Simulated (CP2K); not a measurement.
System: ScCuO₂, space group R-3m (No. 166), 4 atoms in the primitive cell. The cell is scaled at fixed shape and fractional positions. At 12.75 Å³/atom, a = 3.215 Å, c = 17.089 Å (hexagonal axes). Computed with CP2K 2026.2: PBE, POTENTIAL_UZH Cu GTH-PBE-q11, Sc GTH-PBE-q11, O GTH-PBE-q6; TZVP-MOLOPT-PBE-GTH basis, no spin polarisation, no spin-orbit coupling, 10×10×10 k mesh.

At 12.75 Å³/atom the lowest conduction levels at the points plotted lie 1.95 eV (L), 2.41 eV (Γ), 2.72 eV (F) and 3.03 eV (Z) above the valence top at L.

**How does each level move from 11.99 Å³/atom to 13.26 Å³/atom?**

L stays within 0.01 eV, Γ falls by 0.38 eV, F falls by 0.25 eV and Z falls by 0.27 eV. Straight lines against ln V have slopes of 0.0 eV at L, −3.7 eV at Γ, −2.5 eV at F and −2.7 eV at Z. The lowest is the one at L, over the whole range, so among these points the gap stays direct.

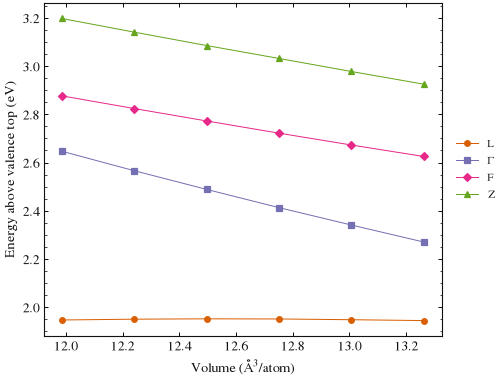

Lowest conduction level at each named k point, counted from the valence-band top at L. In reduced coordinates of the cell that was run, L is (0.5, 0, 0), F is (0.5, 0.5, 0) and Z is (0.5, 0.5, 0.5).

```
       volume  L (eV)  Γ (eV)  F (eV)  Z (eV)
11.99 Å³/atom    1.95    2.65    2.88    3.20
12.24 Å³/atom    1.95    2.57    2.82    3.14
12.50 Å³/atom    1.95    2.49    2.77    3.09
12.75 Å³/atom    1.95    2.41    2.72    3.03
13.01 Å³/atom    1.95    2.34    2.67    2.98
13.26 Å³/atom    1.94    2.27    2.63    2.93
```

The basis of atomic orbitals isn't converged, which shifts gaps and empty levels. LDA, GGA and most meta-GGA functionals understate gaps.

Cost: 6 timed runs behind this (PBE single point; inputs of 4 atoms) needed 5.8 to 6.8 min of wall time each (median 6.6 min), on one thread of Arm Neoverse V2. Launch command of the longest: `OMP_NUM_THREADS=1 cp2k.psmp -i sccuo2_eos.inp -o sccuo2_eos.out`. The hosts were shared with other jobs, which can slow a run.
